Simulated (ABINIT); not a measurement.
Dielectric calculation of Li₃ClO (part 2 of 2)

Li₃ClO (5 atoms in the cell); Kohn-Sham DFT of a periodic cell, PBEsol, PseudoDojo NC SR PBEsol v0.4.1 standard, no spin polarisation (ABINIT 10.8.3); cutoff 979.61 eV, 4×4×4 k-mesh, fixed occupations. The structure derives from a Materials Project entry.

Geometry of the input (Å; fractional positions):
```
3.9083  0.0000  0.0000
0.0000  3.9083  0.0000
0.0000  0.0000  3.9083
Cl 0.0000  0.0000  0.0000
O  0.5000  0.5000  0.5000
Li 0.5000  0.5000  0.0000
Li 0.5000  0.0000  0.5000
Li 0.0000  0.5000  0.5000
```

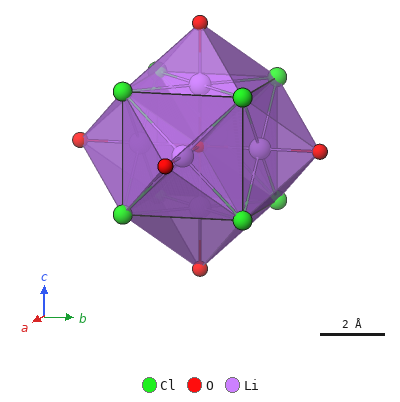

**Figure 1.** The structure (polyhedral view of the cell of the calculation, seen slightly off an axis; polyhedra are completed across the faces of the cell).

Output, continued:
```
 Cartesian components of stress tensor (hartree/bohr^3)
  sigma(1 1)=  1.05672850E-04  sigma(3 2)=  0.00000000E+00
  sigma(2 2)=  1.05672850E-04  sigma(3 1)=  0.00000000E+00
  sigma(3 3)=  1.05672850E-04  sigma(2 1)=  0.00000000E+00

-Cartesian components of stress tensor (GPa)         [Pressure= -3.1090E+00 GPa]
- sigma(1 1)=  3.10900257E+00  sigma(3 2)=  0.00000000E+00
- sigma(2 2)=  3.10900257E+00  sigma(3 1)=  0.00000000E+00
- sigma(3 3)=  3.10900257E+00  sigma(2 1)=  0.00000000E+00

================================================================================
== DATASET  2 ==================================================================

--- !DatasetInfo
iteration_state: {dtset: 2, }
dimensions: {natom: 5, nkpt: 32, mband: 11, nsppol: 1, nspinor: 1, nspden: 1, mpw: 4167, }
cutoff_energies: {ecut:  36.0, pawecutdg:  -1.0, }
electrons: {nelect:   2.20000000E+01, charge:   0.00000000E+00, occopt:   1.00000000E+00, tsmear:   1.00000000E-02, }
meta: {optdriver: 1, rfelfd: 2, }
...

 mkfilename : getwfk/=0, take file _WFK from output of DATASET   1.

 Real(R)+Recip(G) space primitive vectors, cartesian coordinates (Bohr,Bohr^-1):
 R(1)=  7.3856865  0.0000000  0.0000000  G(1)=  0.1353970  0.0000000  0.0000000
 R(2)=  0.0000000  7.3856865  0.0000000  G(2)=  0.0000000  0.1353970  0.0000000
 R(3)=  0.0000000  0.0000000  7.3856865  G(3)=  0.0000000  0.0000000  0.1353970
 Unit cell volume ucvol=  4.0287713E+02 bohr^3
 Angles (23,13,12)=  9.00000000E+01  9.00000000E+01  9.00000000E+01 degrees
 setup1 : take into account q-point for computing boxcut.

 getcut: wavevector=  0.0000  0.0000  0.0000  ngfft=  40  40  40
         ecut(hartree)=     36.000   => boxcut(ratio)=   2.00518
--------------------------------------------------------------------------------

 ==>  initialize data related to q vector <==

 The list of irreducible perturbations for this q vector is:
    1)    idir= 1    ipert=   6
    2)    idir= 2    ipert=   6
    3)    idir= 3    ipert=   6

================================================================================

--------------------------------------------------------------------------------
 Perturbation wavevector (in red.coord.)   0.000000  0.000000  0.000000
 Perturbation : derivative vs k along direction   1
 The set of symmetries contains only one element for this perturbation.
 symkpt : not enough symmetry to change the number of k points.

--------------------------------------------------------------------------------

--------------------------------------------------------------------------------

 Initialisation of the first-order wave-functions :
  ireadwf=   0

--- !BeginCycle
iteration_state: {dtset: 2, }
solver: {iscf: -3, nstep: 80, nline: 4, wfoptalg: 0, }
tolerances: {tolwfr: 1.00E-18, }
...

     iter   2DEtotal(Ha)        deltaE(Ha) residm    vres2
-ETOT  1  -16.007218152645     -1.601E+01 8.920E-02 0.000E+00
 ETOT  2  -16.048837314962     -4.162E-02 8.682E-04 0.000E+00
 ETOT  3  -16.049275817032     -4.385E-04 9.425E-06 0.000E+00
 ETOT  4  -16.049282958401     -7.141E-06 2.037E-07 0.000E+00
 ETOT  5  -16.049283088841     -1.304E-07 3.671E-09 0.000E+00
 ETOT  6  -16.049283091342     -2.502E-09 8.394E-11 0.000E+00
 ETOT  7  -16.049283091392     -4.946E-11 1.679E-12 0.000E+00
 ETOT  8  -16.049283091393     -1.023E-12 3.824E-14 0.000E+00
 ETOT  9  -16.049283091393      0.000E+00 8.072E-16 0.000E+00
 ETOT 10  -16.049283091393     -4.263E-14 1.834E-17 0.000E+00
 ETOT 11  -16.049283091393      2.842E-14 9.925E-19 0.000E+00

 At SCF step   11   max residual=  9.93E-19 < tolwfr=  1.00E-18 =>converged.
================================================================================

 ----iterations are completed or convergence reached----

 Mean square residual over all n,k,spin=   51.919E-20; max=  99.252E-20
 dfpt_looppert : ek2=    3.1844224053E+01
          f-sum rule ratio=    9.9955511792E-01
 Expectation of eigenvalue derivatives (hartree) for nkpt=  32  k points:
  (in case of degenerate eigenvalues, averaged derivative)
 kpt#   1, nband= 11, wtk=  0.03125, kpt=  0.1250  0.1250  0.1250 (reduced coord)
   0.00130   -0.00058   -0.00058    0.01405   -0.01443   -0.01755   -0.01755    0.02391
  -0.04692   -0.00104   -0.00104
 prteigrs : prtvol=0 or 1, do not print more k-points.

 2DEtotal=   -0.1604928309E+02 Ha. Also 2DEtotal=   -0.436723241171E+03 eV
    (  non-var. 2DEtotal :   -1.6049283090E+01 Ha)

--------------------------------------------------------------------------------
 Perturbation wavevector (in red.coord.)   0.000000  0.000000  0.000000
 Perturbation : derivative vs k along direction   2
 The set of symmetries contains only one element for this perturbation.
 symkpt : not enough symmetry to change the number of k points.

--------------------------------------------------------------------------------

--------------------------------------------------------------------------------

 Initialisation of the first-order wave-functions :
  ireadwf=   0

--- !BeginCycle
iteration_state: {dtset: 2, }
solver: {iscf: -3, nstep: 80, nline: 4, wfoptalg: 0, }
tolerances: {tolwfr: 1.00E-18, }
...

     iter   2DEtotal(Ha)        deltaE(Ha) residm    vres2
-ETOT  1  -16.005609469955     -1.601E+01 7.042E-02 0.000E+00
 ETOT  2  -16.048808688350     -4.320E-02 8.682E-04 0.000E+00
 ETOT  3  -16.049275291139     -4.666E-04 8.652E-06 0.000E+00
 ETOT  4  -16.049282947769     -7.657E-06 2.037E-07 0.000E+00
 ETOT  5  -16.049283088438     -1.407E-07 3.671E-09 0.000E+00
 ETOT  6  -16.049283091142     -2.705E-09 8.394E-11 0.000E+00
 ETOT  7  -16.049283091196     -5.358E-11 1.679E-12 0.000E+00
 ETOT  8  -16.049283091197     -1.087E-12 3.824E-14 0.000E+00
 ETOT  9  -16.049283091197     -2.132E-14 8.072E-16 0.000E+00
 ETOT 10  -16.049283091197      0.000E+00 1.834E-17 0.000E+00
 ETOT 11  -16.049283091197      4.619E-14 9.851E-19 0.000E+00

 At SCF step   11   max residual=  9.85E-19 < tolwfr=  1.00E-18 =>converged.
================================================================================

 ----iterations are completed or convergence reached----

 Mean square residual over all n,k,spin=   53.614E-20; max=  98.511E-20
 dfpt_looppert : ek2=    3.1844224053E+01
          f-sum rule ratio=    9.9955511791E-01
 Expectation of eigenvalue derivatives (hartree) for nkpt=  32  k points:
  (in case of degenerate eigenvalues, averaged derivative)
 kpt#   1, nband= 11, wtk=  0.03125, kpt=  0.1250  0.1250  0.1250 (reduced coord)
   0.00130   -0.00058   -0.00058    0.01405   -0.01443   -0.01755   -0.01755    0.02391
  -0.04692   -0.00104   -0.00104
 prteigrs : prtvol=0 or 1, do not print more k-points.

 2DEtotal=   -0.1604928309E+02 Ha. Also 2DEtotal=   -0.436723241166E+03 eV
    (  non-var. 2DEtotal :   -1.6049283090E+01 Ha)

--------------------------------------------------------------------------------
 Perturbation wavevector (in red.coord.)   0.000000  0.000000  0.000000
 Perturbation : derivative vs k along direction   3
 The set of symmetries contains only one element for this perturbation.
 symkpt : not enough symmetry to change the number of k points.

--------------------------------------------------------------------------------

--------------------------------------------------------------------------------

 Initialisation of the first-order wave-functions :
  ireadwf=   0

--- !BeginCycle
iteration_state: {dtset: 2, }
solver: {iscf: -3, nstep: 80, nline: 4, wfoptalg: 0, }
tolerances: {tolwfr: 1.00E-18, }
...

     iter   2DEtotal(Ha)        deltaE(Ha) residm    vres2
-ETOT  1  -16.007218177349     -1.601E+01 8.920E-02 0.000E+00
 ETOT  2  -16.048837315464     -4.162E-02 8.682E-04 0.000E+00
 ETOT  3  -16.049275816645     -4.385E-04 9.425E-06 0.000E+00
 ETOT  4  -16.049282958013     -7.141E-06 2.037E-07 0.000E+00
 ETOT  5  -16.049283088453     -1.304E-07 3.671E-09 0.000E+00
 ETOT  6  -16.049283090955     -2.502E-09 8.394E-11 0.000E+00
 ETOT  7  -16.049283091004     -4.948E-11 1.679E-12 0.000E+00
 ETOT  8  -16.049283091005     -9.344E-13 3.824E-14 0.000E+00
 ETOT  9  -16.049283091005      0.000E+00 8.072E-16 0.000E+00
 ETOT 10  -16.049283091005     -4.619E-14 1.834E-17 0.000E+00
 ETOT 11  -16.049283091005      1.421E-14 9.925E-19 0.000E+00

 At SCF step   11   max residual=  9.93E-19 < tolwfr=  1.00E-18 =>converged.
================================================================================

 ----iterations are completed or convergence reached----

 Mean square residual over all n,k,spin=   51.967E-20; max=  99.252E-20
 dfpt_looppert : ek2=    3.1844224053E+01
          f-sum rule ratio=    9.9955511790E-01
 Expectation of eigenvalue derivatives (hartree) for nkpt=  32  k points:
  (in case of degenerate eigenvalues, averaged derivative)
 kpt#   1, nband= 11, wtk=  0.03125, kpt=  0.1250  0.1250  0.1250 (reduced coord)
   0.00130   -0.00058   -0.00058    0.01405   -0.01443   -0.01755   -0.01755    0.02391
  -0.04692   -0.00104   -0.00104
 prteigrs : prtvol=0 or 1, do not print more k-points.

 2DEtotal=   -0.1604928309E+02 Ha. Also 2DEtotal=   -0.436723241160E+03 eV
    (  non-var. 2DEtotal :   -1.6049283090E+01 Ha)
================================================================================

 ---- first-order wavefunction calculations are completed ----

 Total localisation tensor (bohr^2) in cartesian coordinates
  WARNING : still subject to testing - especially symmetries.
      direction              matrix element
   alpha     beta       real part   imaginary part
     1        1       0.7028395503   -0.0000000000
     1        2       0.0000000000    0.0000000000
     1        3       0.0000000000    0.0000000000
     2        1       0.0000000000    0.0000000000
     2        2       0.7028395503   -0.0000000000
     2        3       0.0000000000    0.0000000000
     3        1       0.0000000000    0.0000000000
     3        2       0.0000000000    0.0000000000
     3        3       0.7028395503    0.0000000000

 respfn : d/dk was computed, but no 2DTE, so no DDB output.

================================================================================
== DATASET  3 ==================================================================

--- !DatasetInfo
iteration_state: {dtset: 3, }
dimensions: {natom: 5, nkpt: 32, mband: 11, nsppol: 1, nspinor: 1, nspden: 1, mpw: 4167, }
cutoff_energies: {ecut:  36.0, pawecutdg:  -1.0, }
electrons: {nelect:   2.20000000E+01, charge:   0.00000000E+00, occopt:   1.00000000E+00, tsmear:   1.00000000E-02, }
meta: {optdriver: 1, rfelfd: 3, }
...

 mkfilename : getwfk/=0, take file _WFK from output of DATASET   1.

 mkfilename : getddk/=0, take file _1WF from output of DATASET   2.

 Real(R)+Recip(G) space primitive vectors, cartesian coordinates (Bohr,Bohr^-1):
 R(1)=  7.3856865  0.0000000  0.0000000  G(1)=  0.1353970  0.0000000  0.0000000
 R(2)=  0.0000000  7.3856865  0.0000000  G(2)=  0.0000000  0.1353970  0.0000000
 R(3)=  0.0000000  0.0000000  7.3856865  G(3)=  0.0000000  0.0000000  0.1353970
 Unit cell volume ucvol=  4.0287713E+02 bohr^3
 Angles (23,13,12)=  9.00000000E+01  9.00000000E+01  9.00000000E+01 degrees
 setup1 : take into account q-point for computing boxcut.

 getcut: wavevector=  0.0000  0.0000  0.0000  ngfft=  40  40  40
         ecut(hartree)=     36.000   => boxcut(ratio)=   2.00518
--------------------------------------------------------------------------------

 ==>  initialize data related to q vector <==

 The list of irreducible perturbations for this q vector is:
    1)    idir= 1    ipert=   7

================================================================================

 The perturbation idir=   2  ipert=   7 is
 symmetric of a previously calculated perturbation.
 So, its SCF calculation is not needed.

 The perturbation idir=   3  ipert=   7 is
 symmetric of a previously calculated perturbation.
 So, its SCF calculation is not needed.

--------------------------------------------------------------------------------
 Perturbation wavevector (in red.coord.)   0.000000  0.000000  0.000000
 Perturbation : homogeneous electric field along direction   1
 The set of symmetries contains only one element for this perturbation.
 symkpt : not enough symmetry to change the number of k points.

--------------------------------------------------------------------------------

--------------------------------------------------------------------------------

 Initialisation of the first-order wave-functions :
  ireadwf=   0

--- !BeginCycle
iteration_state: {dtset: 3, }
solver: {iscf: 7, nstep: 80, nline: 4, wfoptalg: 0, }
tolerances: {tolvrs: 1.00E-08, }
...

     iter   2DEtotal(Ha)        deltaE(Ha) residm    vres2
-ETOT  1  -46.197200911896     -4.620E+01 3.937E-01 1.117E+04
 ETOT  2  -49.792160862543     -3.595E+00 1.990E-02 1.480E+03
 ETOT  3  -50.536177709916     -7.440E-01 3.840E-03 4.079E+01
 ETOT  4  -50.555539378675     -1.936E-02 8.201E-05 7.238E-02
 ETOT  5  -50.555564670712     -2.529E-05 3.747E-07 5.325E-03
 ETOT  6  -50.555566554446     -1.884E-06 5.062E-09 8.675E-05
 ETOT  7  -50.555566618211     -6.376E-08 5.242E-10 5.986E-06
 ETOT  8  -50.555566620356     -2.146E-09 8.181E-12 7.087E-08
 ETOT  9  -50.555566620378     -2.132E-11 1.518E-13 6.914E-10

 At SCF step    9       vres2   =  6.91E-10 < tolvrs=  1.00E-08 =>converged.
-open ddk wf file :runo_DS2_1WF16
-open ddk wf file :runo_DS2_1WF17
-open ddk wf file :runo_DS2_1WF18
================================================================================

 ----iterations are completed or convergence reached----

 Mean square residual over all n,k,spin=   23.923E-15; max=  15.184E-14

 2DEtotal=   -0.5055556662E+02 Ha. Also 2DEtotal=   -0.137568705019E+04 eV
    (  non-var. 2DEtotal :   -5.0555566446E+01 Ha)
================================================================================

 ---- first-order wavefunction calculations are completed ----

 ==> Compute Derivative Database <==
 The violation of the charge neutrality conditions
 by the effective charges is as follows :
    atom        electric field
 displacement     direction
       1               1        0.010819        0.000000
       1               2        0.000000        0.000000
       1               3        0.000000        0.000000
       2               1        0.000000        0.000000
       2               2        0.010819        0.000000
       2               3        0.000000        0.000000
       3               1        0.000000        0.000000
       3               2        0.000000        0.000000
       3               3        0.010819        0.000000

 Effective charge tensors after
 imposition of the charge neutrality (if requested by user),
 and eventual restriction to some part :
   atom    displacement
         1         1   -1.273707E+00    0.000000E+00    0.000000E+00
         1         2    0.000000E+00   -1.273707E+00    0.000000E+00
         1         3    0.000000E+00    0.000000E+00   -1.273707E+00
         2         1   -2.011524E+00    0.000000E+00    0.000000E+00
         2         2    0.000000E+00   -2.011524E+00    0.000000E+00
         2         3    0.000000E+00    0.000000E+00   -2.011524E+00
         3         1    1.135214E+00    0.000000E+00    0.000000E+00
         3         2    0.000000E+00    1.135214E+00    0.000000E+00
         3         3    0.000000E+00    0.000000E+00    1.014802E+00
         4         1    1.135214E+00    0.000000E+00    0.000000E+00
         4         2    0.000000E+00    1.014802E+00    0.000000E+00
         4         3    0.000000E+00    0.000000E+00    1.135214E+00
         5         1    1.014802E+00    0.000000E+00    0.000000E+00
         5         2    0.000000E+00    1.135214E+00    0.000000E+00
         5         3    0.000000E+00    0.000000E+00    1.135214E+00
 Now, the imaginary part of the dynamical matrix is zeroed

  Dielectric tensor, in cartesian coordinates,
     j1       j2             matrix element
  dir pert dir pert     real part    imaginary part

   1    7   1    7         3.1788545357        -0.0000000000

   2    7   2    7         3.1788545357        -0.0000000000

   3    7   3    7         3.1788545357        -0.0000000000

  Effective charges, in cartesian coordinates,
  (from electric field response)
   if specified in the inputs, charge neutrality has been imposed
     j1       j2             matrix element
  dir pert dir pert     real part    imaginary part

   1    1   1    7        -1.2737071754         0.0000000000
   1    2   1    7        -2.0115235879         0.0000000000
   1    3   1    7         1.1352142409         0.0000000000
   1    4   1    7         1.1352142409         0.0000000000
   1    5   1    7         1.0148022812         0.0000000000

   2    1   2    7        -1.2737071754         0.0000000000
   2    2   2    7        -2.0115235879         0.0000000000
   2    3   2    7         1.1352142409         0.0000000000
   2    4   2    7         1.0148022812         0.0000000000
   2    5   2    7         1.1352142409         0.0000000000

   3    1   3    7        -1.2737071754         0.0000000000
   3    2   3    7        -2.0115235879         0.0000000000
   3    3   3    7         1.0148022812         0.0000000000
   3    4   3    7         1.1352142409         0.0000000000
   3    5   3    7         1.1352142409         0.0000000000

== END DATASET(S) ==============================================================
================================================================================

 -outvars: echo values of variables after computation  --------
            acell      7.3856865327E+00  7.3856865327E+00  7.3856865327E+00 Bohr
           etotal1    -5.4562313517E+01
           etotal2    -1.6049283091E+01
           etotal3    -5.0555566620E+01
            fcart1    -0.0000000000E+00 -0.0000000000E+00 -0.0000000000E+00
                      -0.0000000000E+00 -0.0000000000E+00 -0.0000000000E+00
                      -0.0000000000E+00 -0.0000000000E+00 -0.0000000000E+00
                      -0.0000000000E+00 -0.0000000000E+00 -0.0000000000E+00
                      -0.0000000000E+00 -0.0000000000E+00 -0.0000000000E+00
            fcart3     0.0000000000E+00  0.0000000000E+00  0.0000000000E+00
                       0.0000000000E+00  0.0000000000E+00  0.0000000000E+00
                       0.0000000000E+00  0.0000000000E+00  0.0000000000E+00
                       0.0000000000E+00  0.0000000000E+00  0.0000000000E+00
                       0.0000000000E+00  0.0000000000E+00  0.0000000000E+00
           strten1     1.0567284960E-04  1.0567284960E-04  1.0567284960E-04
                       0.0000000000E+00  0.0000000000E+00  0.0000000000E+00
           strten3     0.0000000000E+00  0.0000000000E+00  0.0000000000E+00
                       0.0000000000E+00  0.0000000000E+00  0.0000000000E+00
           xangst      0.0000000000E+00  0.0000000000E+00  0.0000000000E+00
                       1.9541684987E+00  1.9541684987E+00  1.9541684987E+00
                       1.9541684987E+00  1.9541684987E+00  0.0000000000E+00
                       1.9541684987E+00  0.0000000000E+00  1.9541684987E+00
                       0.0000000000E+00  1.9541684987E+00  1.9541684987E+00
             xred      0.0000000000E+00  0.0000000000E+00  0.0000000000E+00
                       5.0000000000E-01  5.0000000000E-01  5.0000000000E-01
                       5.0000000000E-01  5.0000000000E-01  0.0000000000E+00
                       5.0000000000E-01  0.0000000000E+00  5.0000000000E-01
                       0.0000000000E+00  5.0000000000E-01  5.0000000000E-01
 Calculation completed.
```

Summary:

| quantity | value |
| --- | --- |
| outcome | converged |
| space group (tolerance 0.01 Å) | Pm-3m (221) |
| electrons treated | 22 |
| free energy | −1484.7162 eV |
| Fermi energy | 1.109 eV |
| pressure | −3.11 GPa |
| largest force (length of the vector) | under 0.001 eV/Å |
| ε∞ (xx, yy, zz) | 3.18, 3.18, 3.18 |
| Born charges (mean of the diagonal) | O2 (−2.01 e); Cl1 (−1.27 e); all 3 Li atoms (1.10 e) |

Remarks:

Points of doubt noted for this run: cutoff too low for stress.

Hardware used: one thread of Intel Xeon Platinum 8375C (Ice Lake). The host was shared with other jobs.
